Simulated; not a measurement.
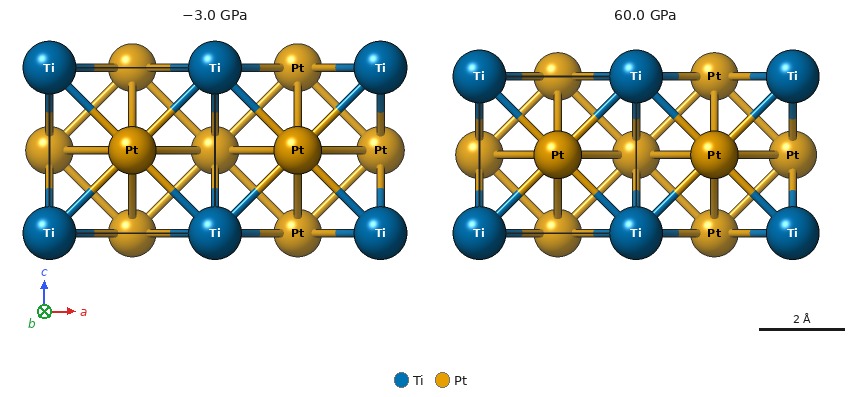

A crystal of TiPt$_{3}$ (set up in Pm-3m), relaxed (cell and atoms) at several target pressures. The picture shows the first and the last member. Style: ball-and-stick. Shown: the cell of the calculation, repeated 2 × 1 × 1 with one cell outlined, along the b axis.

Computed with an electronic-structure code: DFT PBEsol, scalar-relativistic, plane waves, PAW. Set-up: plane-wave cutoff 420 eV; k-point mesh 12 × 12 × 12; occupations gaussian; smearing width 0.1 eV; no spin polarisation; cell and atoms relaxed; force threshold 0.008 eV/Å.

| pressure (GPa) | volume (Å³/atom) | a (Å) |
| --- | --- | --- |
| −3.0 | 14.994 | 3.914 |
| 0.0 | 14.822 | 3.899 |
| 3.0 | 14.661 | 3.885 |
| 8.0 | 14.413 | 3.863 |
| 15.0 | 14.103 | 3.835 |
| 30.0 | ? | ? |
| 60.0 | 12.707 | 3.704 |

Fill in the missing row.

Murnaghan's form V = V₀(1 + B′P/B₀)^(−1/B′), with V₀ = 14.822 Å³ from the row at zero pressure, fits the other rows with B₀ = 268 GPa and B′ = 4.58 (largest miss 0.002 Å³). At 30.0 GPa it gives 14.822 × (1 + 4.58 × 30.0/268)^(−1/4.58) = 13.541 Å³ per atom. The calculation gives 13.546 Å³/atom (a = 3.784 Å). The estimate is 0.005 Å³/atom too low. From the first member to the last: Pt–Ti 2.768 → 2.619 Å, Pt–Pt 2.768 → 2.619 Å.

The whole series:

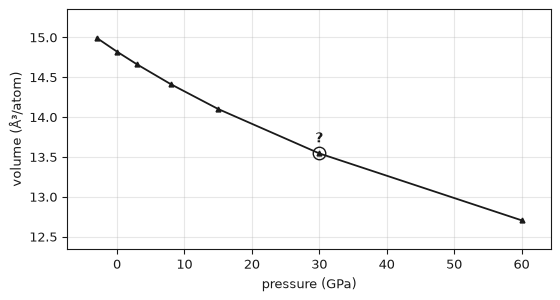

Whether another phase lies lower wasn't checked.

Run times: 7 of the runs behind this (inputs of 4 atoms) took 31 to 64 s of wall time each (median 46 s), on one thread of Arm Neoverse V1 or Arm Neoverse V2. Of these: PBEsol cell relaxation, 31 s. Launch command: `dft run input.yaml --threads 1 --pin off --max-ram 2560MiB --backend cpu --events-out ev --progress --plain --runs-dir out`. The hosts were shared, so the times are rough. The program was a development build.
